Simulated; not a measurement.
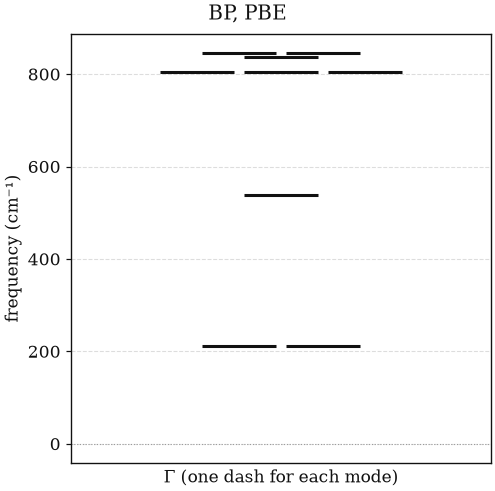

Plotted: zone-centre optical phonon frequencies (the three acoustic modes are left out) for BP, space group P6_3mc (No. 186).

Starting cell:
```yaml
crystal:
  lattice:
    - [3.13515, 0.00000, 0.00000]
    - [-1.56757, 2.71512, 0.00000]
    - [0.00000, 0.00000, 5.20255]
  atoms:
    - { symbol: B, position: [0.66667, 0.33333, 0.50058] }
    - { symbol: B, position: [0.33333, 0.66667, 0.00058] }
    - { symbol: P, position: [0.66667, 0.33333, 0.87442] }
    - { symbol: P, position: [0.33333, 0.66667, 0.37442] }
```

Method: harmonic phonon frequencies at the zone centre with atoms at rest in the given cell, without the long-range term of polar modes, the three translations left out, imaginary frequencies are negative; plane waves with PAW datasets, Γ-centred k mesh. Level: PBE, no spin polarisation.

```tsv
setting	value
wave cutoff	420 eV
k mesh	12×12×6
occupations	fixed
pressure	11 GPa
phonon method	linear response
```

This calculation gives: highest mode 845.6 cm⁻¹ and lowest optical mode 210.7 cm⁻¹.

Now the cell is expanded by 3.2 % in volume, to 11.42 Å³/atom, with shape and atoms relaxed (pressure 5 GPa against 11). How do these quantities change?

The highest mode falls from 845.6 to 819.8 cm⁻¹ (−3.1 %) and the lowest optical mode rises from 210.7 to 213.4 cm⁻¹ (+1.3 %). The shift of the highest mode amounts to a Grüneisen parameter of 0.99.

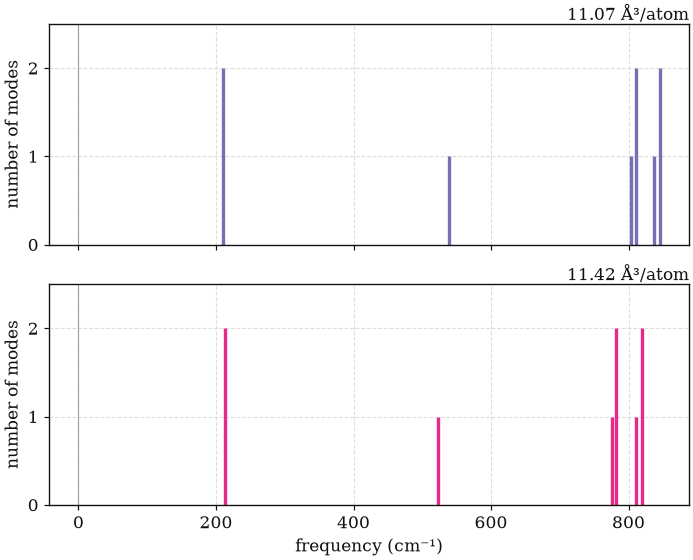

The two results together.

For both, limits of the calculation: a crossing between the sampled k points may be missed; response not fully shown to be converged on the k mesh; gap may have closed between mesh points.

Timing: two timed runs behind this (PBE phonon) took 55 s of wall time each, on one thread of AMD EPYC 9R45 (Zen 5). Launch command: `dft run input.yaml --threads 1 --pin off --max-ram 3072MiB --backend cpu --events-out ev --progress --plain --runs-dir out`. The hosts were shared, so the times are rough. The program was a development build.
